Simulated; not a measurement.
**SnO: density, localisation and related maps**

Input

```
crystal:
  lattice:
    - [3.802, 0.05703, 0.05703]
    - [0.05703, 3.802, 0.05703]
    - [0.07254, 0.07254, 4.836]
  atoms:
    - { symbol: Sn, position: [0.0, 0.5, 0.2385] }
    - { symbol: Sn, position: [0.5, 0.0, 0.7615] }
    - { symbol: O, position: [0.0, 0.0, 0.0] }
    - { symbol: O, position: [0.5, 0.5, 0.0] }
kpoints:
  mp_grid: { grid: [8, 8, 6] }
scf:
  occupations: { method: fermi_dirac, width: 0.01 }
hamiltonian:
  xc: pbe
  pseudopotentials: { kind: paw }
output:
  forces: true
  stress: true
  eigenvalues: true
  efg: { contact_densities: true }
  write_density: true
  write_potential: true
  elf: true
  volumetric_format: npy
```

Run with:

```sh
dft run input.yaml --threads 1 --pin off --max-ram 4096MiB --backend cpu --events-out ev --progress --plain --runs-dir out
```

Below, planes, directions and counts refer to the conventional cell (a = 5.46 Å, b = 5.30 Å, c = 4.84 Å, α = 90.00°, β = 92.41°, γ = 90.00°).

Space group C2/m; changed on purpose from its base cell (equal xy, yz and zx shear strains of +3 %, PAW files); not relaxed (largest force 0.5 eV/Å); computed pressure about 4 GPa in this cell.

Computed with DFT, PBE, PAW with the program's default frozen-core files, scalar-relativistic.

In a PAW calculation such maps are meaningful between the atoms, not at the nuclei.

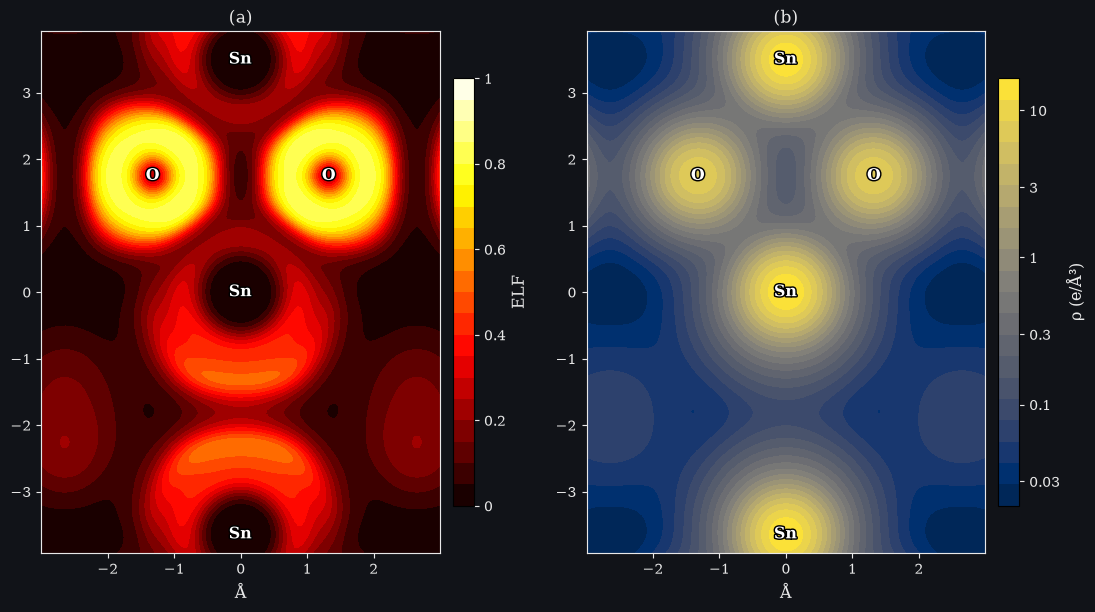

Figure 1. (a) electron localisation function; (b) valence electron density on the (101̄) plane of the conventional cell.

Q: Describe what can be read from this map.

A:
- The section cuts through Sn and O sites.
- Sn–O (2.19 Å): ρ at the midpoint is about 0.5 e/Å³; the ELF peaks at about 0.85 in the valence shell of O, 0.6 Å from its nucleus, and is about 0.20 at the midpoint (no shared electron pair shows on this line).
- Between the atoms the lowest density in this plane is 0.02 e/Å³.

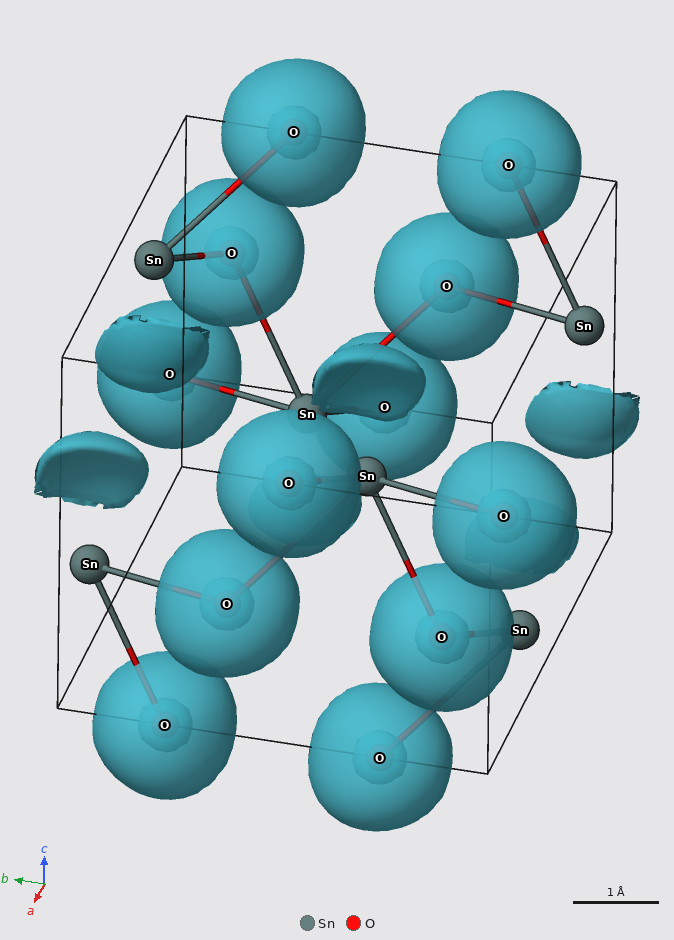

Figure 2. Isosurface of the electron localisation function at 0.65 (cyan), seen at an oblique angle. Core shells and regions of very low density are left out. Sticks mark near contacts.

Q: Identify the bonds, lone pairs and shells in this picture.

A: The surface consists of four lobes on Sn, pointing away from the bonds (lone pairs) and four regions wrapped around O (the valence shell of each), counted in one cell of 8 atoms. Any copies at cell faces, edges or corners count once. Along the contacts the grid gives the following. Sn–O (2.25 Å): the ELF peaks at about 0.85 in the valence shell of O, 0.6 Å from its nucleus, and is about 0.20 at the midpoint: no localised pair shows between them.

Timing: the run behind this (4 atoms in its input) took 12 s of wall time on one thread of Intel Xeon Platinum 8488C (Sapphire Rapids), with a peak memory of 0.53 GiB. The host was shared, and the program was a development build.
